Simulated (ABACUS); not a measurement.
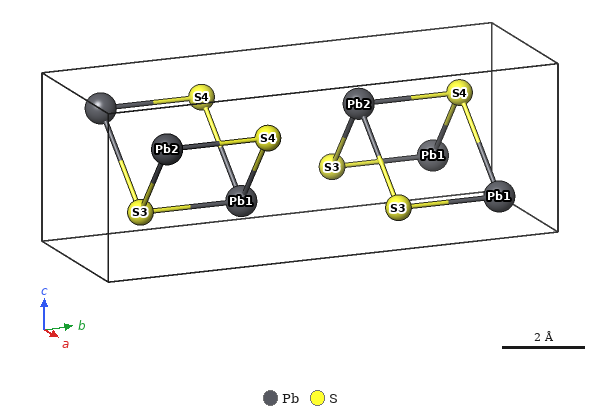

The starting structure (ball-and-stick view of the cell 2 times as large as that of the calculation, set on its symmetry axes, seen slightly off an axis; atoms are numbered from 1 in the order of the input).

Geometry relaxation of PbS (part 1 of 3)

The run: geometry relaxation of PbS (4 atoms in the cell). Method and program: Kohn-Sham DFT of a periodic cell, r2SCAN, SG15 ONCV 1.2 PBE, no spin polarisation (ABACUS 3.10.1).

The structure derives from a Materials Project entry.

Log:
```
ABACUS v3.10.1

               Atomic-orbital Based Ab-initio Computation at UStc

 ------------------------------------------------------------------------------------

 READING GENERAL INFORMATION
                           global_out_dir = OUT.PbS/
                           global_in_card = INPUT
                               pseudo_dir = ./
                              orbital_dir =
                                    DSIZE = 4
                                    GSIZE = 1

 READING UNITCELL INFORMATION
                                    ntype = 2
                  lattice constant (Bohr) = 1.88973
              lattice constant (Angstrom) = 1

 READING ATOM TYPE 1
                               atom label = Pb
                      L=0, number of zeta = 1
                      L=1, number of zeta = 1
                      L=2, number of zeta = 1
             number of atom for this type = 2

 READING ATOM TYPE 2
                               atom label = S
                      L=0, number of zeta = 1
                      L=1, number of zeta = 1
                      L=2, number of zeta = 1
             number of atom for this type = 2

                        TOTAL ATOM NUMBER = 4
DIRECT COORDINATES
    atom                   x                   y                   z     mag                  vx                  vy                  vz
taud_Pb1            0.1305633500        0.8694366500        0.2500000000  0.0000        0.0000000000        0.0000000000        0.0000000000
taud_Pb2            0.8694366500        0.1305633500        0.7500000000  0.0000        0.0000000000        0.0000000000        0.0000000000
taud_S1            0.3547970900        0.6452029100        0.2500000000  0.0000        0.0000000000        0.0000000000        0.0000000000
taud_S2            0.6452029100        0.3547970900        0.7500000000  0.0000        0.0000000000        0.0000000000        0.0000000000

                          Volume (Bohr^3) = 719.74
                             Volume (A^3) = 106.654

 Lattice vectors: (Cartesian coordinate: in unit of a_0)
             +2.07995             -5.9913                  +0
             +2.07995             +5.9913                  +0
                   +0                  +0            +4.27932
 Reciprocal vectors: (Cartesian coordinate: in unit of 2 pi/a_0)
             +0.24039          -0.0834544                  +0
             +0.24039          +0.0834544                  -0
                   -0                  -0           +0.233682
 The esolver type has been set to : ksdft_pw

                PAO radial cut off (Bohr) = 10

 Read in pseudopotential file is Pb_ONCV_PBE-1.2.upf
                     pseudopotential type = NC
          exchange-correlation functional = PBE
                 nonlocal core correction = 0
                        valence electrons = 14
                                     lmax = 3
                           number of zeta = 0
                     number of projectors = 8
                           L of projector = 0
                           L of projector = 0
                           L of projector = 1
                           L of projector = 1
                           L of projector = 2
                           L of projector = 2
                           L of projector = 3
                           L of projector = 3
 XC functional updated to : MGGA_X_R2SCAN+MGGA_C_R2SCAN
          exchange-correlation functional = MGGA_X_R2SCAN+MGGA_C_R2SCAN
                PAO radial cut off (Bohr) = 10

 Read in pseudopotential file is S_ONCV_PBE-1.2.upf
                     pseudopotential type = NC
          exchange-correlation functional = PBE
                 nonlocal core correction = 0
                        valence electrons = 6
                                     lmax = 1
                           number of zeta = 0
                     number of projectors = 4
                           L of projector = 0
                           L of projector = 0
                           L of projector = 1
                           L of projector = 1
 XC functional updated to : MGGA_X_R2SCAN+MGGA_C_R2SCAN
          exchange-correlation functional = MGGA_X_R2SCAN+MGGA_C_R2SCAN
     initial pseudo atomic orbital number = 0

 SETUP THE ELECTRONS NUMBER
            electron number of element Pb = 14
      total electron number of element Pb = 28
             electron number of element S = 6
       total electron number of element S = 12
            AUTOSET number of electrons:  = 40
                           occupied bands = 20
                                   NBANDS = 24
                                   NLOCAL = 36

%%%%%%%%%%%%%%%%%%%%%%%%%%%%%%%%%%%%%%%%%%%%%%%%%%%%%%%%%%%%%%%%%%%%%%%%%%%%%%%%%%%%%%%%%%%%%%%%%%%%%%%%%%
 Warning: the number of valence electrons in pseudopotential > 4 for Pb: [Xe] 4f14 5d10 6s2 6p2
 Pseudopotentials with additional electrons can yield (more) accurate outcomes, but may be less efficient.
 If you're confident that your chosen pseudopotential is appropriate, you can safely ignore this warning.
%%%%%%%%%%%%%%%%%%%%%%%%%%%%%%%%%%%%%%%%%%%%%%%%%%%%%%%%%%%%%%%%%%%%%%%%%%%%%%%%%%%%%%%%%%%%%%%%%%%%%%%%%%

 SETUP THE PLANE WAVE BASIS
 energy cutoff for charge/potential (unit:Ry) = 292
            fft grid for charge/potential = [ 72, 72, 45 ]
                        fft grid division = [ 1, 1, 1 ]
        big fft grid for charge/potential = [ 72, 72, 45 ]
                                     nbxx = 233280
                                     nrxx = 233280

 SETUP PLANE WAVES FOR CHARGE/POTENTIAL
                    number of plane waves = 60715
                         number of sticks = 2069

 PARALLEL PW FOR CHARGE/POTENTIAL
     PROC   COLUMNS(POT)             PW
        1           2069          60715
 --------------- sum -------------------
        1           2069          60715
                            number of |g| = 8220
                                  max |g| = 26.4129
                                  min |g| = 0

----------- Double Check Mixing Parameters Begin ------------
mixing_type: broyden
mixing_beta: 0.7
mixing_gg0: 1
mixing_gg0_min: 0.1
mixing_ndim: 8
----------- Double Check Mixing Parameters End ------------

 LATTICE VECTORS: (CARTESIAN COORDINATE: IN UNIT OF A0)
             +2.07995             -5.9913                  +0
             +2.07995             +5.9913                  +0
                   +0                  +0            +4.27932
                       right hand lattice = 1
                                   NORM_A = 6.34207
                                   NORM_B = 6.34207
                                   NORM_C = 4.27932
                           ALPHA (DEGREE) = 90
                           BETA  (DEGREE) = 90
                           GAMMA (DEGREE) = 141.71

 The lattice vectors have been changed (STRU_SIMPLE.cif)

(for optimal symmetric configuration:)
                             BRAVAIS TYPE = 11
                     BRAVAIS LATTICE NAME = 11. Orthorhombic C (base-centered)
                                    ibrav = 11
                                    IBRAV = 11
                                  BRAVAIS = BASE CENTERED ORTHORHOMBIC CELL
                       LATTICE CONSTANT A = 4.15991
                                B/A RATIO = 2.8805
                                C/A RATIO = 1.02871
Original cell was already a primitive cell.
                        ROTATION MATRICES = 8
              PURE POINT GROUP OPERATIONS = 4
                   SPACE GROUP OPERATIONS = 8
                                       C2 = 1
                                       C3 = 0
                                       C4 = 0
                                       C6 = 0
                                       S1 = 1
                                       S3 = 0
                                       S4 = 0
                                       S6 = 0
                              POINT GROUP = C_2h
                                       C2 = 3
                                       C3 = 0
                                       C4 = 0
                                       C6 = 0
                                       S1 = 3
                                       S3 = 0
                                       S4 = 0
                                       S6 = 0
               POINT GROUP IN SPACE GROUP = D_2h

 SETUP K-POINTS
                                    nspin = 1
                   Input type of k points = Monkhorst-Pack(Gamma)
                                   nkstot = 64
                       right hand lattice = 1
(for reciprocal lattice: )
                             BRAVAIS TYPE = 11
                     BRAVAIS LATTICE NAME = 11. Orthorhombic C (base-centered)
                                    ibrav = 11
                       right hand lattice = 1
(for k-lattice: )
                             BRAVAIS TYPE = 11
                     BRAVAIS LATTICE NAME = 11. Orthorhombic C (base-centered)
                                    ibrav = 11
                       right hand lattice = 1
                        ROTATION MATRICES = 8
                               nkstot_ibz = 21
K-POINTS REDUCTION ACCORDING TO SYMMETRY
     IBZ    DIRECT_X    DIRECT_Y    DIRECT_Z  WEIGHT  ibz2bz
       1  0.00000000  0.00000000  0.00000000  0.0156       0
       2  0.25000000  0.00000000  0.00000000  0.0625       1
       3  0.50000000  0.00000000  0.00000000  0.0312       2
       4  0.25000000  0.25000000  0.00000000  0.0312       5
       5  0.50000000  0.25000000  0.00000000  0.0625       6
       6 -0.25000000  0.25000000  0.00000000  0.0312       7
       7  0.50000000  0.50000000  0.00000000  0.0156      10
       8  0.00000000  0.00000000  0.25000000  0.0312      16
       9  0.25000000  0.00000000  0.25000000  0.1250      17
      10  0.50000000  0.00000000  0.25000000  0.0625      18
      11  0.25000000  0.25000000  0.25000000  0.0625      21
      12  0.50000000  0.25000000  0.25000000  0.1250      22
      13 -0.25000000  0.25000000  0.25000000  0.0625      23
      14  0.50000000  0.50000000  0.25000000  0.0312      26
      15  0.00000000  0.00000000  0.50000000  0.0156      32
      16  0.25000000  0.00000000  0.50000000  0.0625      33
      17  0.50000000  0.00000000  0.50000000  0.0312      34
      18  0.25000000  0.25000000  0.50000000  0.0312      37
      19  0.50000000  0.25000000  0.50000000  0.0625      38
      20 -0.25000000  0.25000000  0.50000000  0.0312      39
      21  0.50000000  0.50000000  0.50000000  0.0156      42

                               nkstot now = 21
[... K-POINTS DIRECT COORDINATES: 21 rows ...]

           k-point number in this process = 6
       minimum distributed K point number = 5
[... stars of the k points ...]

[... K-POINTS CARTESIAN COORDINATES: 6 rows ...]

[... K-POINTS DIRECT COORDINATES: 6 rows ...]

 SETUP PLANE WAVES FOR WAVE FUNCTIONS
     energy cutoff for wavefunc (unit:Ry) = 73
              fft grid for wave functions = [ 72, 72, 45 ]
                    number of plane waves = 9345
                         number of sticks = 599

 PARALLEL PW FOR WAVE FUNCTIONS
     PROC   COLUMNS(POT)             PW
        1            599           9345
 --------------- sum -------------------
        1            599           9345

 SETUP NONLOCAL PSEUDOPOTENTIALS IN PLANE WAVE BASIS
 Pb non-local projectors:
 projector 1 L=0
 projector 2 L=0
 projector 3 L=1
 projector 4 L=1
 projector 5 L=2
 projector 6 L=2
 projector 7 L=3
 projector 8 L=3
 S non-local projectors:
 projector 1 L=0
 projector 2 L=0
 projector 3 L=1
 projector 4 L=1
      TOTAL NUMBER OF NONLOCAL PROJECTORS = 80

 Init Non-Local PseudoPotential table :
 Init Non-Local-Pseudopotential done.

                                     npwx = 7577

 -------------------------------------------
 STEP OF RELAXATION : 1
 -------------------------------------------
                                 init_chg = atomic

 PW ALGORITHM --------------- ION=   1  ELEC=   1--------------------------------

 Notice: Threshold on eigenvalues was too large.
 hsover_error=0.4 > DRHO=0.30604
 Origin diag ethr = 0.01
 New diag ethr = 0.0007651

 Density error is 0.304386856163
                          Error Threshold = 0.000765099829483
----------------------------------------------------------
     Energy           Rydberg                 eV
----------------------------------------------------------
 E_KohnSham     -265.4316117113      -3611.3823485972
 E_Harris       -266.0779261563      -3620.1759077491
 E_Fermi        0.6018266143         8.1882711620
----------------------------------------------------------

 PW ALGORITHM --------------- ION=   1  ELEC=   2--------------------------------

 Density error is 0.0509511365855
                          Error Threshold = 0.000760967140407
----------------------------------------------------------
     Energy           Rydberg                 eV
----------------------------------------------------------
 E_KohnSham     -265.5708272440      -3613.2764730922
 E_Harris       -264.4256837495      -3597.6959965397
 E_Fermi        0.6315262612         8.5923555892
----------------------------------------------------------

 PW ALGORITHM --------------- ION=   1  ELEC=   3--------------------------------

 Density error is 0.00242726911464
                          Error Threshold = 0.000127377841464
----------------------------------------------------------
     Energy           Rydberg                 eV
----------------------------------------------------------
 E_KohnSham     -265.6006546074      -3613.6822951900
 E_Harris       -265.3889556397      -3610.8019829687
 E_Fermi        0.6257813308         8.5141918014
----------------------------------------------------------

 PW ALGORITHM --------------- ION=   1  ELEC=   4--------------------------------

 Density error is 0.000199853349959
                          Error Threshold = 6.06817278661e-06
----------------------------------------------------------
     Energy           Rydberg                 eV
----------------------------------------------------------
 E_KohnSham     -265.6014986943      -3613.6937795820
 E_Harris       -265.6393209431      -3614.2083776767
 E_Fermi        0.6288978087         8.5565936581
----------------------------------------------------------

 PW ALGORITHM --------------- ION=   1  ELEC=   5--------------------------------

 Density error is 2.97501455732e-05
                          Error Threshold = 4.99633374898e-07
----------------------------------------------------------
     Energy           Rydberg                 eV
----------------------------------------------------------
 E_KohnSham     -265.6016351898      -3613.6956366984
 E_Harris       -265.6165245677      -3613.8982170780
 E_Fermi        0.6292468066         8.5613420182
----------------------------------------------------------

 PW ALGORITHM --------------- ION=   1  ELEC=   6--------------------------------

 Density error is 1.5376154149e-06
                          Error Threshold = 7.43753639331e-08
----------------------------------------------------------
     Energy           Rydberg                 eV
----------------------------------------------------------
 E_KohnSham     -265.6016567108      -3613.6959295063
 E_Harris       -265.6103101597      -3613.8136657193
 E_Fermi        0.6291552878         8.5600968404
----------------------------------------------------------

 PW ALGORITHM --------------- ION=   1  ELEC=   7--------------------------------

 Density error is 4.16949739299e-08
                          Error Threshold = 3.84403853725e-09
----------------------------------------------------------
     Energy           Rydberg                 eV
----------------------------------------------------------
 E_KohnSham     -265.6016574202      -3613.6959391586
 E_Harris       -265.6024278255      -3613.7064210605
 E_Fermi        0.6290830752         8.5591143386
----------------------------------------------------------

 PW ALGORITHM --------------- ION=   1  ELEC=   8--------------------------------

 Density error is 2.84263209535e-09
                          Error Threshold = 1.04237434825e-10
----------------------------------------------------------
     Energy           Rydberg                 eV
----------------------------------------------------------
 E_KohnSham     -265.6016574519      -3613.6959395894
 E_KS(sigma->0) -265.6016574510      -3613.6959395783
 E_Harris       -265.6015283474      -3613.6941830329
 E_band         -7.8037557917        -106.1755445675
 E_one_elec     -62.8805782447       -855.5341576622
 E_Hartree      52.0776722702        708.5530814514
 E_xc           -35.8282372240       -487.4681755418
 E_Ewald        -218.9705142518      -2979.2466878147
 E_entropy(-TS) -0.0000000016        -0.0000000222
 E_descf        0.0000000000         0.0000000000
 E_exx          0.0000000000         0.0000000000
 E_Fermi        0.6290658355         8.5588797794
----------------------------------------------------------

 charge density convergence is achieved
 final etot is -3613.6959396 eV
 EFERMI = 8.5588797794 eV

 STATE ENERGY(eV) AND OCCUPATIONS    NSPIN == 1
[... levels at 6 further k points ...]

------------------------------------------------------------------------------------------
 TOTAL-FORCE (eV/Angstrom)
```

The command was `OMP_NUM_THREADS=1 mpirun -np 4 abacus > log`.
